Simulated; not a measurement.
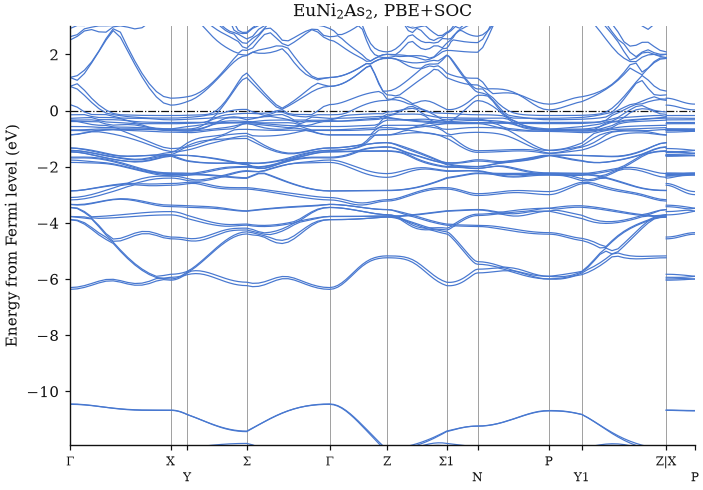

Band structure. Energies are counted from the Fermi level.

Q: What lattice type does the k path imply?

A: A body-centred tetragonal lattice: the path Γ–X–Y–Σ–Γ–Z–Σ1–N–P–Y1–Z|X–P runs through the special points of its Brillouin zone.

The material is EuNi2As2, space group I4/mmm (No. 139), 5 atoms in the primitive cell; a = 4.087 Å, c = 10.127 Å (tetragonal axes).

PBE, built-in PAW, non-collinear spin, ferromagnetic start, spin-orbit coupling, 7×7×7 k mesh, 420 eV cutoff, Fermi-Dirac smearing of 0.05 eV.

Q: Does this material conduct, going by its bands?

A: A metal: bands cross the Fermi level along this path.

Without U or exact exchange the open f shell lies at the Fermi level, which spoils levels, moments and volumes. The magnetic state is the one that this start led to; another may lie lower. The run is magnetic, so time reversal doesn't pair the spinor levels. The k mesh is thin for a metal, so its Fermi level is uncertain by some hundredths of an eV. The cell is a database's computed one. Bands are joined in order of energy, so crossings between the computed points show as kinks or gaps. In reduced coordinates of the cell that was run, X is (0, 0, 0.5), Y is (−0.081, 0.081, 0.5), Σ is (−0.291, 0.291, 0.291), Z is (0.5, 0.5, −0.5), Σ1 is (0.291, 0.709, −0.291), N is (0, 0.5, 0), P is (0.25, 0.25, 0.25) and Y1 is (0.5, 0.5, −0.081).

The PBE band structure with spin-orbit coupling behind this (5 atoms in its input) took 3.2 min of wall time on 2 threads of Intel Xeon 6975P-C (Granite Rapids), with a peak memory of 1.6 GiB. Launch command: `dft run input.yaml --threads 2 --pin off --max-ram 5632MiB --backend cpu --events-out ev --progress --plain --runs-dir out`. The host was shared, and the program was a development build.
